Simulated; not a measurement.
## Geometry relaxation of C

- system: C (slab, 10 atoms in the cell)
- method: DFT, PBE, dispersion d3bj, plane waves, PAW, no spin polarisation

The structure derives from a Materials Project entry. The input holds or restrains some coordinates. Figures and captions count atoms from 1; the log counts them from 0 in places.

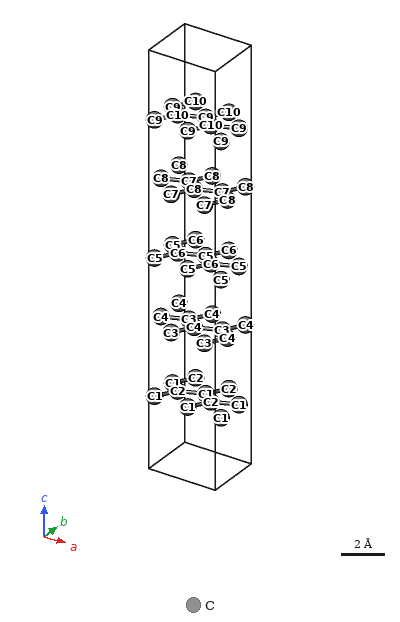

The starting structure (ball-and-stick view of the 2 × 2 repeat of the cell, with the vacuum cut short, seen slightly off an axis; atoms are numbered from 1 in the order of the input). Near neighbours in the crystal (not all of them lie inside the picture): C has 3 C at 1.42 Å.

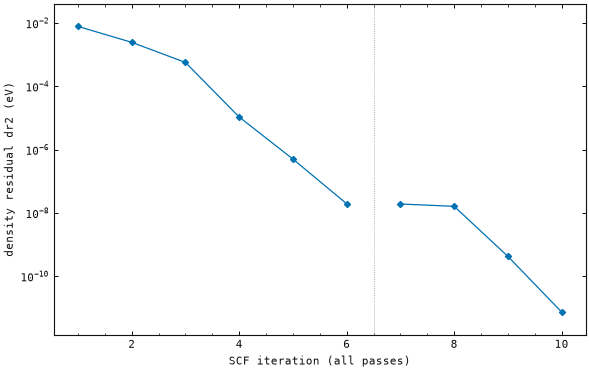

Convergence of the self-consistent field: density residual dr2 against the SCF iteration. The dotted lines part the SCF passes of the relaxation: geometry steps, rejected trials and re-solves on a re-selected basis. The passes take 6 and 4 iterations.

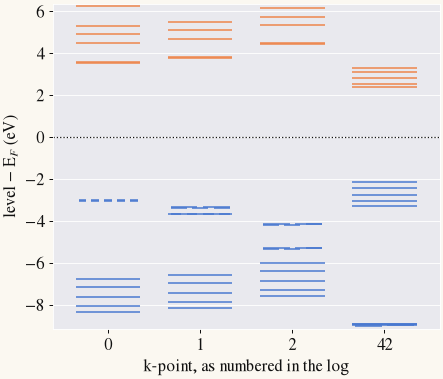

Kohn–Sham levels near the Fermi level (dotted) at the few k-points that the log prints; levels within 0.02 eV of each other stand side by side. The system is metallic on the full mesh.

The input and output of the run follow.

**Input file**
```yaml
crystal:
  lattice:
    - [2.4655379968, 0.0, 0.0]
    - [-1.2327689984, 2.1341461181, 0.0]
    - [0.0, 0.0, 30.5979680033]
  atoms:
    - { symbol: C, position: [0.0833101796, 0.1666203592, 0.2777962249] }
    - { symbol: C, position: [0.4166898204, 0.8333796408, 0.2777962249] }
    - { symbol: C, position: [0.5833101796, 0.1666203592, 0.3888994519] }
    - { symbol: C, position: [0.9166898204, 0.8333796408, 0.3888994519] }
    - { symbol: C, position: [0.0833101796, 0.1666203592, 0.5] }
    - { symbol: C, position: [0.4166898204, 0.8333796408, 0.5] }
    - { symbol: C, position: [0.5833101796, 0.1666203592, 0.611103227] }
    - { symbol: C, position: [0.9166898204, 0.8333796408, 0.611103227] }
    - { symbol: C, position: [0.0833101796, 0.1666203592, 0.7222037751] }
    - { symbol: C, position: [0.4166898204, 0.8333796408, 0.7222037751] }
basis:
  ecutwfc: "600 eV"
kpoints:
  mp_grid: { grid: [12, 12, 1] }
hamiltonian:
  xc: pbe
  dispersion: d3bj
scf:
  occupations: { method: gaussian, width: 0.1 }
output:
  forces: true
  eigenvalues: true
relax:
  adjacent_minimum: "off"
  f_tol: 0.03
  max_steps: 70
  constraints: [{ sites: [0, 1, 2, 3] }]
efield:
  axis: 3
  dipole_correction: true
  ramp_width: 0.04
accuracy: high
```

Command:
```bash
dft run input.yaml --threads 1 --pin off --max-ram 2560MiB --backend cpu --events-out ev --progress --plain --runs-dir out
```

**Output**
```
Engine: dft, x86_64-unknown-linux-gnu
Pseudopotentials: kind: paw
Pseudopotential: C, paw, valence charge 4, recommended cutoff 420 eV (normal), C.paw
Functional definition: PBE
  parameter kappa = 0.804
  parameter beta = 0.06672455060314922
  exchange = pbe_x(kappa = kappa, mu = beta*pi^2/3)
  correlation = pbe_c(beta = beta)
Crystal: 10 atoms, lattice volume = 161.001 Å³
Basis set: ecut = 600 eV, 5271 PW (Γ), exchange–correlation on 48×48×576 points (8 copies of the dense FFT grid, shifted against one another)
Bands: 30, of which v1, the nominal top of the filled ones, is band 20 counted from 1 (19 counted from 0)
Symmetry: 4 space group operations
k-points: 43 of 144
Non-local potential: C, projectors of the file, l = 0: 2, l = 1: 2, l = 2: 1
PAW form: soft (Blöchl's): semilocal exchange-correlation on the pseudo side does not see the compensation charge
PAW one-centre angular grid: C, 110 points (default); XC on 64 Gauss nodes
Initial density: superposition of atomic densities (neutral atoms: chi_scale 0, normalization atom), corrected by the library's trained network
Initial wavefunctions: pseudopotential atomic-orbital guess
Functional: x = pbe(κ = 0.804, μ = 0.2195149727645171), c = pbe(β = 0.06672455060314922)
SCF iter   1: F=—  HF=-2510.737639 eV  |F-HF|=—  |Δ(HF+E_count)|=         —  Δρ=2.23e-3  dr2=7.90e-3  ethr=1.77e-3  p=0.000 e·Å  D=5.48e-7 V/Å  ΔV_dip=-0.00 eV  dr2_dipole=6.70e-8  V_vac-E_F(+/−)=4.47/4.47 eV  ⟨swp⟩=11.5  Hψ=7955  notcnv=0  defer=7
efield: sawtooth ramp at fractional position 0.9800 (placed from the atoms, in the widest stretch of the axis that holds none; the zero of the levels goes with the place), width 0.0400; the density the first Hamiltonian is built on has a dipole p = 0.000 e·Å; the dipole correction subtracts the counter field D = 5.48e-7 V/Å, which shifts the + side's vacuum level by -0.00 eV against the − side's; the planar-averaged density in the ramp window peaks in size at 2.0e-5 e/Å³
preconditioner: auto → LDOS  [metal: Δε(μ)=0.114 eV  Ē_g=15.289 eV  σ=0.100 eV  W_gap=0.46  n_scr=20 (ndim 8)  ℏωp=18.5 eV  f_vac=0.444  D(μ)=0.43/eV (n_scr^D=6)  β→1.0]
SCF iter   2: F=—  HF=-2510.739294 eV  |F-HF|=—  |Δ(HF+E_count)|=   1.65e-3  Δρ=7.47e-4  dr2=2.48e-3  ethr=1.98e-5  p=-0.000 e·Å  D=-4.55e-5 V/Å  ΔV_dip=0.00 eV  dr2_dipole=7.53e-8  V_vac-E_F(+/−)=4.21/4.20 eV  ⟨swp⟩=2.7  Hψ=2692  notcnv=0  defer=118
SCF iter   3: F=—  HF=-2510.738684 eV  |F-HF|=—  |Δ(HF+E_count)|=   6.09e-4  Δρ=3.02e-4  dr2=5.74e-4  ethr=6.20e-6  p=-0.000 e·Å  D=-4.77e-6 V/Å  ΔV_dip=0.00 eV  dr2_dipole=6.10e-10  V_vac-E_F(+/−)=4.30/4.30 eV  ⟨swp⟩=2.3  Hψ=2071  notcnv=0  defer=114
SCF iter   4: F=—  HF=-2510.738563 eV  |F-HF|=—  |Δ(HF+E_count)|=   1.21e-4  Δρ=7.72e-5  dr2=1.08e-5  ethr=1.44e-6  p=-0.000 e·Å  D=-3.21e-6 V/Å  ΔV_dip=0.00 eV  dr2_dipole=5.71e-10  V_vac-E_F(+/−)=4.28/4.28 eV  ⟨swp⟩=2.2  Hψ=1591  notcnv=0  defer=114
iter 5 did not close the SCF: its close was put off for the readings that it lacked (scf_convergence_deferred on its scf_iter line)
SCF iter   5: F=-2510.738574 eV  HF=-2510.738575 eV  |F-HF|=2.46e-7  |Δ(HF+E_count)|=   1.18e-5  Δρ=9.36e-6  dr2=5.07e-7  ethr=2.70e-8  p=-0.000 e·Å  D=-7.12e-7 V/Å  ΔV_dip=0.00 eV  dr2_dipole=9.28e-12  V_vac-E_F(+/−)=4.28/4.28 eV  ⟨swp⟩=2.3  Hψ=2012  notcnv=0  defer=114
SCF iter   6: F=-2510.738575 eV  HF=-2510.738575 eV  |F-HF|=1.20e-8  |Δ(HF+E_count)|=   1.29e-7  Δρ=3.22e-6  dr2=1.96e-8  ethr=1.27e-9  p=-0.000 e·Å  D=-1.40e-7 V/Å  ΔV_dip=0.00 eV  dr2_dipole=8.73e-14  V_vac-E_F(+/−)=4.27/4.27 eV  ⟨swp⟩=26.7  Hψ=8414  notcnv=0
the search or the solves at the SCF's close seem to have found levels that the self-consistency loop had missed (the run counts 1). By its estimate they hold under 1e-12 electrons; where the run keeps them, the occupations were computed again with them
SCF 1 converged in 6 iterations: F = -2510.738575 eV  dr2 = 1.96e-8
  greatest PAW one-centre occupation: 0.673 electrons in one spin orbital (limit 2), on the C atom at site 5 (counted from 0), in its partial waves of l = 0
relax step   1: F+E_penalty+E_count = -2510.73857475 eV  Δ(F+E_penalty+E_count) = +0.000e0 eV  max|allowed force component| = 2.258e-3 eV/Å  Δτ_max = 0.0000 Å  (6 SCF iters, dr2 threshold 2.25e-5 eV, accepted)
Initial density: handed on by an earlier stage of this run
Initial wavefunctions: those handed on with the density
iter 1 solved again at ethr=4.80e-11 eV; its pass at ethr=3.10e-3 eV (dr2=1.92e-8 eV) is discarded
SCF iter   1: F=—  HF=-2510.738562 eV  |F-HF|=—  |Δ(HF+E_count)|=         —  Δρ=3.23e-6  dr2=1.93e-8  ethr=4.80e-11  p=-0.000 e·Å  D=-1.40e-7 V/Å  ΔV_dip=0.00 eV  dr2_dipole=7.63e-14  V_vac-E_F(+/−)=4.27/4.27 eV  ⟨swp⟩=1.0  Hψ=3614  notcnv=0
efield: sawtooth ramp at fractional position 0.9800 (handed on by an earlier solve), width 0.0400; the density the first Hamiltonian is built on has a dipole p = -0.000 e·Å; the dipole correction subtracts the counter field D = -1.40e-7 V/Å, which shifts the + side's vacuum level by +0.00 eV against the − side's; the planar-averaged density in the ramp window peaks in size at 1.8e-8 e/Å³
preconditioner: auto → LDOS  [metal: Δε(μ)=0.111 eV  Ē_g=15.274 eV  σ=0.100 eV  W_gap=0.45  n_scr=20 (ndim 8)  ℏωp=18.5 eV  f_vac=0.444  D(μ)=0.43/eV (n_scr^D=6)  β→1.0]
iter 2 did not close the SCF: its close was put off until two iterations running show no level that it waits for move by more than its bar (scf_convergence_deferred on its scf_iter line)
SCF iter   2: F=-2510.738575 eV  HF=-2510.738575 eV  |F-HF|=1.39e-8  |Δ(HF+E_count)|=   1.32e-5  Δρ=1.55e-6  dr2=1.63e-8  ethr=4.80e-11  p=-0.000 e·Å  D=-3.02e-7 V/Å  ΔV_dip=0.00 eV  dr2_dipole=6.39e-13  V_vac-E_F(+/−)=4.28/4.28 eV  ⟨swp⟩=9.6  Hψ=5701  notcnv=0
iter 3 did not close the SCF: its close was put off until two iterations running show no level that it waits for move by more than its bar (scf_convergence_deferred on its scf_iter line)
SCF iter   3: F=-2510.738575 eV  HF=-2510.738575 eV  |F-HF|=7.89e-10  |Δ(HF+E_count)|=   3.46e-9  Δρ=2.80e-7  dr2=4.27e-10  ethr=4.08e-11  p=-0.000 e·Å  D=-2.66e-7 V/Å  ΔV_dip=0.00 eV  dr2_dipole=5.18e-14  V_vac-E_F(+/−)=4.28/4.28 eV  ⟨swp⟩=5.8  Hψ=4884  notcnv=0
SCF iter   4: F=-2510.738575 eV  HF=-2510.738575 eV  |F-HF|=1.53e-10  |Δ(HF+E_count)|=  9.35e-10  Δρ=6.15e-8  dr2=7.42e-12  ethr=1.07e-12  p=-0.000 e·Å  D=-2.70e-7 V/Å  ΔV_dip=0.00 eV  dr2_dipole=1.19e-14  V_vac-E_F(+/−)=4.28/4.28 eV  ⟨swp⟩=4.8  Hψ=4031  notcnv=0
SCF 2 converged in 4 iterations: F = -2510.738575 eV  dr2 = 7.42e-12
relax step   2: F+E_penalty+E_count = -2510.73857476 eV  Δ(F+E_penalty+E_count) = -8.024e-9 eV  max|allowed force component| = 2.250e-3 eV/Å  Δτ_max = 0.0000 Å  (4 SCF iters, accepted)
SCF converged after 4 iterations
Free energy (F): -2510.738575 eV
Harris-Foulkes:  -2510.738575 eV  (|F-HF|=1.53e-10)
Internal energy: -2510.736405 eV  (E = F + TS)
E sigma→0 (E₀):  -2510.737490 eV
Entropy (-TS):   -0.002170 eV (-0.217 meV/atom)
Fermi energy:    1.902680 eV
Dipole field:    D = -0.000000 V/Å  (p = -0.000000 e·Å, saw-weighted, corrected)
Work function:   Φ+ = 4.2751 eV   Φ− = 4.2751 eV
Levels:          The Fermi level and band energies are counted from a zero that moves with the ramp; work functions are not
--- Per-component energies (eV) ---
  E_band       = -289.220369
  E_kinetic    = 909.016791
  E_local      = -30469.953430  (includes V_loc(G=0)·N_el)
  E_nonlocal   = 273.438154
  E_hartree    = 14830.375899
  E_xc         = -479.998767
  E_vxc        = -594.296751  (∫ρ·V_xc dr)
  E_paw        = -993.564945  (= ΣΔE_a)
  E_vpaw       = -68.176887  (= ΣTr[D̂ρ^β])
  E_aug_tail   = 0.000014  (compensation charges beyond the density's cutoff)
  E_efield     = 0.000000  (sawtooth field / dipole correction)
  E_vefield    = 0.000000  (∫n·V_field dr)
  E_ewald      = 13421.345081
  E_disp       = -1.395201  (pairwise vdW)
  E_smearing   = -0.002170  (= −TS)
  E_closure    = -0.000000  (closes the sum)
  Σ components = -2510.738575   (vs F -2510.738575, Δ=0.00e0)
--- Forces (eV/Å), atoms counted from 1 ---
  atom   1  C      0.00000000     0.00225060     0.00063291
  atom   2  C      0.00000000    -0.00225060     0.00063291
  atom   3  C      0.00000000     0.00158744     0.00041982
  atom   4  C      0.00000000    -0.00158744     0.00041982
  atom   5  C      0.00000000     0.00109393     0.00001169
  atom   6  C      0.00000000    -0.00109393     0.00001169
  atom   7  C      0.00000000     0.00158680    -0.00044323
  atom   8  C      0.00000000    -0.00158680    -0.00044323
  atom   9  C      0.00000000     0.00224986    -0.00062076
  atom  10  C      0.00000000    -0.00224986    -0.00062076
  max |Σ_I F_I| component: 8.58e-7 eV/Å
--- Band table (eV; the first three rows and the last of 43) ---
  k-point 0: bands = ["-17.7246", "-17.6789", "-17.6128", "-17.5431", "-17.4898", "-6.4597", "-6.1618", "-5.7269", "-5.2533", "-4.8740", "-1.1361", "-1.1340", "-1.1250", "-1.1230", "-1.1229", "-1.1149", "-1.1145", "-1.1110", "-1.1076", "-1.1059", "5.4429", "5.5039", "6.3889", "6.7998", "7.1923", "8.1636", "8.5167", "9.8783", "10.2183", "10.2319"]
  k-point 1: bands = ["-17.5593", "-17.5140", "-17.4486", "-17.3797", "-17.3268", "-6.2593", "-5.9630", "-5.5307", "-5.0601", "-4.6835", "-1.7771", "-1.7760", "-1.7684", "-1.7604", "-1.7538", "-1.4766", "-1.4740", "-1.4647", "-1.4535", "-1.4444", "5.6637", "5.7254", "6.6056", "7.0120", "7.4081", "8.3670", "8.7278", "10.0455", "10.2793", "10.3113"]
  k-point 2: bands = ["-17.0652", "-17.0213", "-16.9579", "-16.8910", "-16.8396", "-5.6629", "-5.3718", "-4.9474", "-4.4863", "-4.1179", "-3.4277", "-3.4216", "-3.4089", "-3.3937", "-3.3814", "-2.2737", "-2.2702", "-2.2601", "-2.2477", "-2.2375", "6.3254", "6.3892", "7.2519", "7.6525", "8.0527", "8.9735", "9.3501", "10.1796", "10.1954", "10.2445"]
  k-point 42: bands = ["-13.4100", "-13.3775", "-13.3300", "-13.2793", "-13.2401", "-8.6712", "-8.6500", "-8.6173", "-8.5814", "-8.5533", "-7.0866", "-7.0723", "-7.0491", "-7.0230", "-7.0021", "-1.3782", "-1.1563", "-0.8401", "-0.5082", "-0.2533", "4.2685", "4.4551", "4.7217", "5.0023", "5.2180", "11.2695", "11.3091", "11.6973", "12.1972", "12.5749"]
--- Relaxed structure (2 steps of the walk, 2 accepted, 0 SCFs on fresh bases) ---
  F+E_penalty+E_count = -2510.73857476 eV   max|allowed force component| = 2.250e-3 eV/Å
  atoms:
    - { symbol: C, position: [0.08331017959999998, 0.16662035919999996, 0.2777962249] }
    - { symbol: C, position: [0.4166898203999999, 0.8333796407999998, 0.2777962249] }
    - { symbol: C, position: [0.5833101796, 0.16662035919999996, 0.3888994519] }
    - { symbol: C, position: [0.9166898203999999, 0.8333796407999998, 0.3888994519] }
    - { symbol: C, position: [0.08331017959999998, 0.16662035919999996, 0.49999999999999994] }
    - { symbol: C, position: [0.4166898203999999, 0.8333796407999998, 0.49999999999999994] }
    - { symbol: C, position: [0.5833101796, 0.16662035919999996, 0.6111032269999999] }
    - { symbol: C, position: [0.9166898203999999, 0.8333796407999998, 0.6111032269999999] }
    - { symbol: C, position: [0.08331017959999998, 0.16662035919999996, 0.7222037751] }
    - { symbol: C, position: [0.4166898203999999, 0.8333796407999998, 0.7222037751] }
```

**Trajectory as extended XYZ (Å, eV, eV/Å), 2 frames, from step=1 to step=2**
```
10
Lattice="2.4655 0.0000 0.0000 -1.2328 2.1341 0.0000 0.0000 0.0000 30.5980" Properties=species:S:1:pos:R:3:forces:R:3 step=1 energy=-2510.73857
C     0.0000    0.3556    8.5000    0.0000   0.0023   0.0006
C     0.0000    1.7786    8.5000    0.0000  -0.0023   0.0006
C     1.2328    0.3556   11.8995    0.0000   0.0016   0.0004
C     1.2328    1.7786   11.8995    0.0000  -0.0016   0.0004
C     0.0000    0.3556   15.2990    0.0000   0.0011   0.0000
C     0.0000    1.7786   15.2990    0.0000  -0.0011   0.0000
C     1.2328    0.3556   18.6985    0.0000   0.0016  -0.0004
C     1.2328    1.7786   18.6985    0.0000  -0.0016  -0.0004
C     0.0000    0.3556   22.0980    0.0000   0.0023  -0.0006
C     0.0000    1.7786   22.0980    0.0000  -0.0023  -0.0006
10
Lattice="2.4655 0.0000 0.0000 -1.2328 2.1341 0.0000 0.0000 0.0000 30.5980" Properties=species:S:1:pos:R:3:forces:R:3 step=2 energy=-2510.73857
C     0.0000    0.3556    8.5000    0.0000   0.0023   0.0006
C     0.0000    1.7786    8.5000    0.0000  -0.0023   0.0006
C     1.2328    0.3556   11.8995    0.0000   0.0016   0.0004
C     1.2328    1.7786   11.8995    0.0000  -0.0016   0.0004
C     0.0000    0.3556   15.2990    0.0000   0.0011   0.0000
C     0.0000    1.7786   15.2990    0.0000  -0.0011   0.0000
C     1.2328    0.3556   18.6985    0.0000   0.0016  -0.0004
C     1.2328    1.7786   18.6985    0.0000  -0.0016  -0.0004
C     0.0000    0.3556   22.0980    0.0000   0.0022  -0.0006
C     0.0000    1.7786   22.0980    0.0000  -0.0022  -0.0006
```

**Results in brief**

| quantity | value |
| --- | --- |
| outcome | converged under the restraints of the input |
| electrons treated | 40 |
| free energy | −2510.7386 eV |
| Fermi energy | 1.903 eV |
| gap on the k-point mesh | none (metallic) |
| final volume | 161.00 Å³ |
| largest force (length of the vector) at the end, held atoms and coordinates included | 0.002 eV/Å |
| hardware | 1 thread of Intel Xeon (Sapphire Rapids), 32 GiB of memory available, shared host |
| wall time | 43 s |
| peak memory | 0.69 GiB |

**Remarks**

Settings noted for this run: accuracy set to high; basis.ecutwfc set to 600 eV (from 420).
